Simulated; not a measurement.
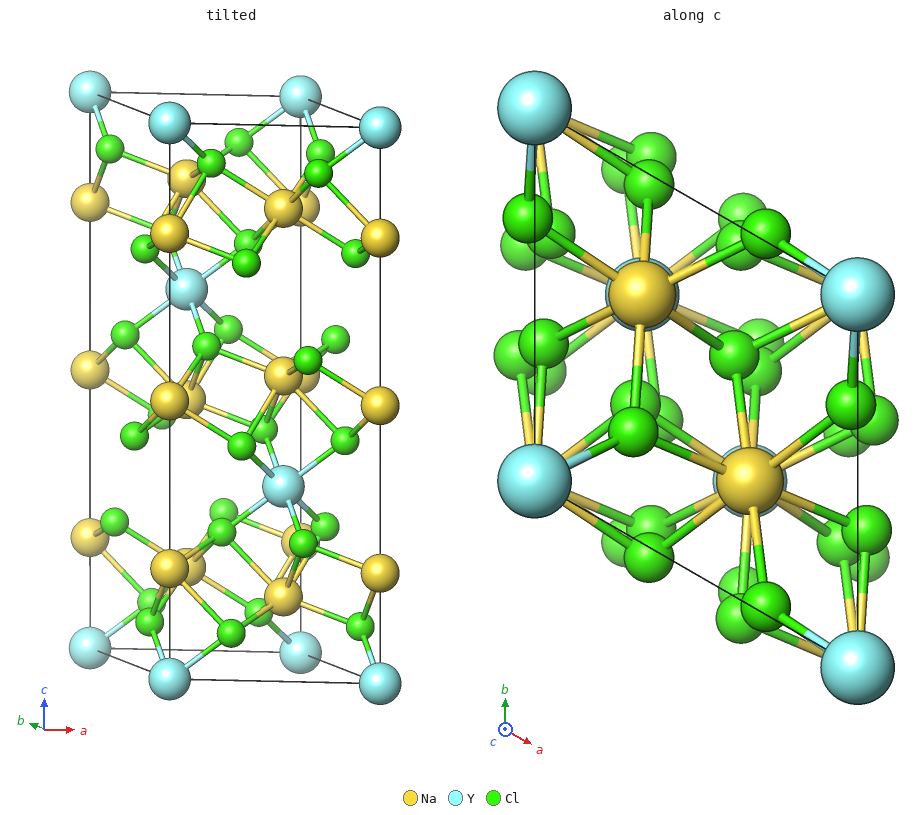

Ball-and-stick representation of a periodic structure, projected slightly off an axis and along the c axis. The edges of the conventional unit cell are marked. Cell: a = 7.12 Å, b = 7.12 Å, c = 18.86 Å, α = 90.00°, β = 90.00°, γ = 120.00°.

Provenance: a structure listed in the Materials Project. Earlier steps of the study may have refined or changed the cell and positions. A calculation with the program used it as input.

Question: Notes on the structure:

Answer: Formula: Na$_{3}$YCl$_{6}$. It belongs to space group R-3 (No. 148) and has a rhombohedral (trigonal R) lattice. With Z = 3, the cell contains 9 Na, 3 Y, 18 Cl. About every Na there are six Cl at about 2.8 to 3.0 Å. About every Y there are six Cl in an octahedral arrangement at about 2.7 Å. Around each Cl lie three Na and one Y (about 2.8 to 3.0 Å to Na, 2.7 Å to Y). With all bonds counted the structure is a three-dimensional framework. Leaving out the bonds to Na, what remains is separate YCl6 groups.

Theory: DFT LDA, scalar-relativistic, plane waves, PAW. Numerical settings: E_cut = 420 eV, k-points about 0.18 Å⁻¹ apart, Gaussian smearing of 0.02 eV, no spin polarisation.

Question: Is it conducting or gapped at this level?

Answer: An insulator at this level, with a gap of 5.03 eV, indirect.

Question: List the Bader charges.

Answer: Na +0.87 e; Y +2.07 e; Cl -0.78 e.

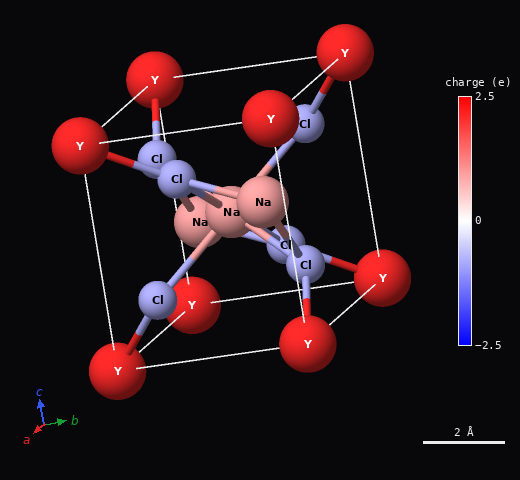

The atoms coloured by those charges. The run's cell of 10 atoms is drawn in a reduced setting, so axes and origin can differ from the first picture.

Question: Is the structure relaxed at this level of theory?

Answer: No. The largest force is 0.21 eV/Å, on Cl. The pressure is -2.8 GPa, so the cell would contract.

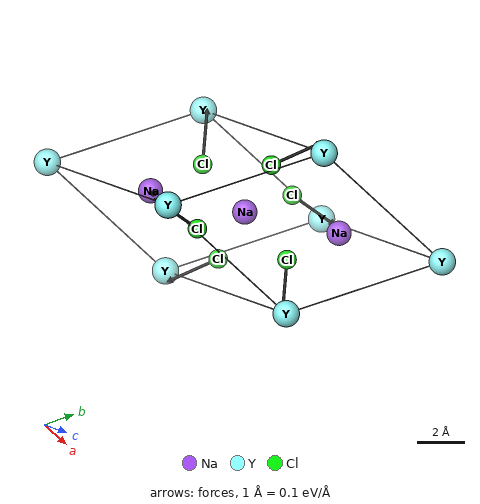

The forces as arrows. The run's cell of 10 atoms is drawn in a reduced setting, so axes and origin can differ from the first picture.

The LDA single point behind this (10 atoms in its input) needed 2 min (wall time) on 2 threads of Arm Neoverse V2, with a peak memory of 1.4 GiB. Launch command: `dft run input.yaml --threads 2 --pin off --max-ram 5120MiB --backend cpu --events-out ev --progress --plain --runs-dir out`. The host was shared with other jobs. The program was a development build.
